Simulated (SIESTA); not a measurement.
**A series of single points on BN**

System: BN (P6₃mc, 4 atoms in the cell).
Method: Kohn-Sham DFT of a periodic cell, PBEsol, PseudoDojo 0.4 standard, converted to PSML, no spin polarisation (SIESTA 5.4.2).

The 7 runs differ only in the geometry, by an even scaling of the cell at fixed fractional positions. The structure derives from a Materials Project entry.

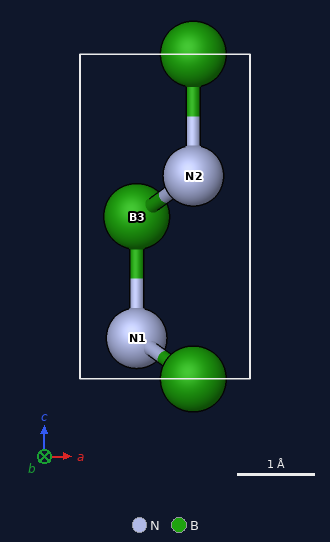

Figure 1. The structure of run 4 (ball-and-stick view of the cell of the calculation, along the b axis; atoms are numbered from 1 in the order of the input). An atom can appear more than once, as a periodic image.

## Input of run 4
```
SystemName                      BN
SystemLabel                     BN
NumberOfSpecies                 2
NumberOfAtoms                   4
%block ChemicalSpeciesLabel
  1   7 N
  2   5 B
%endblock ChemicalSpeciesLabel

LatticeConstant                 1.0 Ang
%block LatticeVectors
     2.5539396017     0.0000000000     0.0000000000
    -1.2769698009     2.2117765748     0.0000000000
     0.0000000000     0.0000000000     4.2268550000
%endblock LatticeVectors
AtomicCoordinatesFormat         Fractional
%block AtomicCoordinatesAndAtomicSpecies
     0.3333333333     0.6666666667     0.1252760000  1  N
     0.6666666667     0.3333333333     0.6252760000  1  N
     0.3333333333     0.6666666667     0.4997240000  2  B
     0.6666666667     0.3333333333     0.9997240000  2  B
%endblock AtomicCoordinatesAndAtomicSpecies

%block kgrid.MonkhorstPack
   12   0   0  0.0
    0  12   0  0.0
    0   0   6  0.0
%endblock kgrid.MonkhorstPack
XC.Functional                   GGA
XC.Authors                      PBEsol
PAO.BasisSize                   DZP
PAO.EnergyShift                 0.003 Ry
Mesh.Cutoff                     800 Ry
OccupationFunction              FD
ElectronicTemperature           0.05 eV
MaxSCFIterations                120
SCF.MustConverge                false
SCF.Mixer.Method                Pulay
SCF.Mixer.Weight                0.25
SCF.Mixer.History               8
SCF.DM.Tolerance                5.0e-05
SCF.H.Tolerance                 1.0e-03 eV
WriteForces                     true
Charge.Mulliken                 end
```

Command:
```bash
siesta < BN.fdf > BN.out 2>&1
```

Lattice vectors (Å) and fractional positions of run 4:
```
   2.553940    0.000000    0.000000
  -1.276970    2.211777    0.000000
   0.000000    0.000000    4.226855
N   0.333333  0.666667  0.125276
N   0.666667  0.333333  0.625276
B   0.333333  0.666667  0.499724
B   0.666667  0.333333  0.999724
```

Run 3 differs from it as follows:
```diff
-     2.5539396017     0.0000000000     0.0000000000
-    -1.2769698009     2.2117765748     0.0000000000
-     0.0000000000     0.0000000000     4.2268550000
+     2.5367985510     0.0000000000     0.0000000000
+    -1.2683992755     2.1969319894     0.0000000000
+     0.0000000000     0.0000000000     4.1984859909
```

## Results, with one run withheld

| run | volume per atom (Å³) | free energy per atom, from the lowest run given (meV) | pressure (GPa) | gap on the mesh (eV) |
| --- | --- | --- | --- | --- |
| 1 | 5.611 | 23.20 | 24.09 | 5.00 |
| 2 | 5.730 | 8.86 | 14.57 | 5.04 |
| 3 | 5.850 | ? | ? | ? |
| 4 | 5.969 | 0.00 | −2.11 | 5.09 |
| 5 | 6.088 | 4.35 | −9.44 | 5.12 |
| 6 | 6.208 | 13.92 | −16.11 | 5.14 |
| 7 | 6.327 | 28.22 | −22.12 | 5.16 |

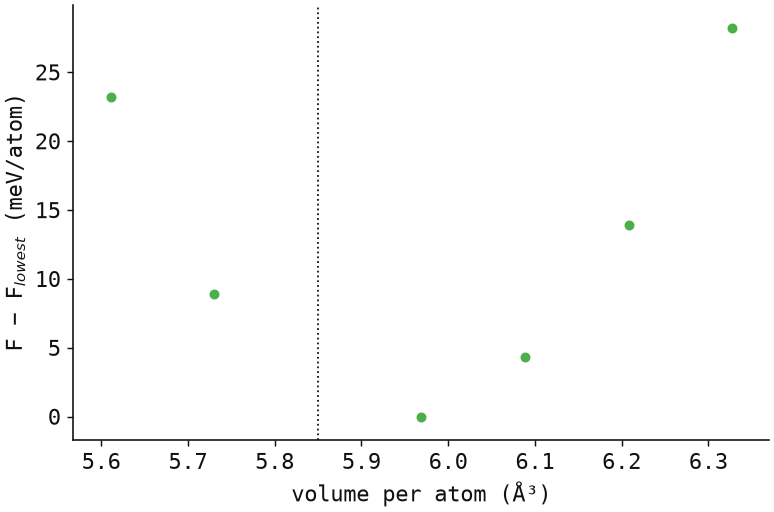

Figure 2. Free energy per atom of the runs given; the dotted line marks run 3.

Fit the runs given and predict run 3.

A cubic polynomial in V^(−2/3) (the Birch–Murnaghan form), fitted to the 6 runs given, misses them by at most 0.03 meV per atom. With x = V^(−2/3) − 0.30353 Å⁻², it reads F = 0.16214 − 527.53 x + 1.7481e+05 x² − 1.3873e+05 x³ (meV per atom). At run 3 it gives 1.29 meV per atom, and the run itself gives 1.32. The slope of the fit gives a pressure −dF/dV of 5.79 GPa there, and the run prints 5.80 GPa. The fit has its minimum at 5.936 Å³ per atom, where V d²F/dV² gives 389 GPa. Cell shape and fractional positions are held, so this is the stiffness under even scaling; the relaxed bulk modulus wasn't computed. The gap on the mesh goes, without turning, from 5.00 eV in run 1 to 5.16 eV in run 7; run 3 has 5.07 eV. These are gaps of this functional on this mesh, which can miss the band edges; they aren't the measured gap.

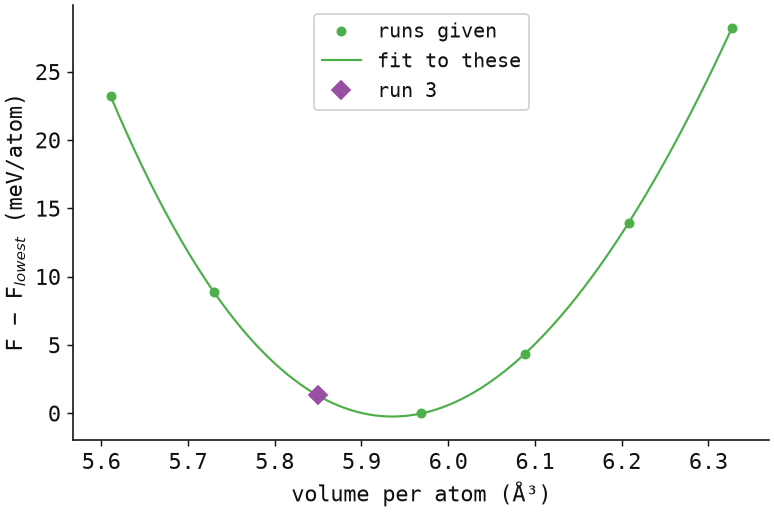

Figure 3. The fit and the withheld run.

## Some lines of the output (run 3)
```
[...]
outcell: Cell volume (Ang**3)        :     23.3989
stepf: Fermi-Dirac step function
siesta: Etot    =      -725.870142
siesta: FreeEng =      -725.870142
        iscf     Eharris(eV)        E_KS(eV)     FreeEng(eV)     dDmax    Ef(eV) dHmax(eV)
siesta: E_KS(eV) =             -727.1949
siesta: E_KS - E_eggbox =      -727.1949
siesta: Etot    =      -727.194923
siesta: FreeEng =      -727.194923
siesta:         Fermi =      -4.788381
siesta: Cell volume =         23.398892 Ang**3
    Orbital volume contribution        =           2.751768 eV
```

Notes: Points of doubt noted for this run: mulliken charges of long orbitals. With a small basis of atomic orbitals these values can differ much from converged plane-wave results.

Time and hardware: 7 timed runs behind this (PBEsol single point; inputs of 4 atoms) took 91 s to 1.8 min of wall time each (median 98 s), on one thread of Intel Xeon 6975P-C (Granite Rapids). Launch command of the longest: `siesta BN.fdf > BN.out 2>&1`. The hosts were shared with other jobs.
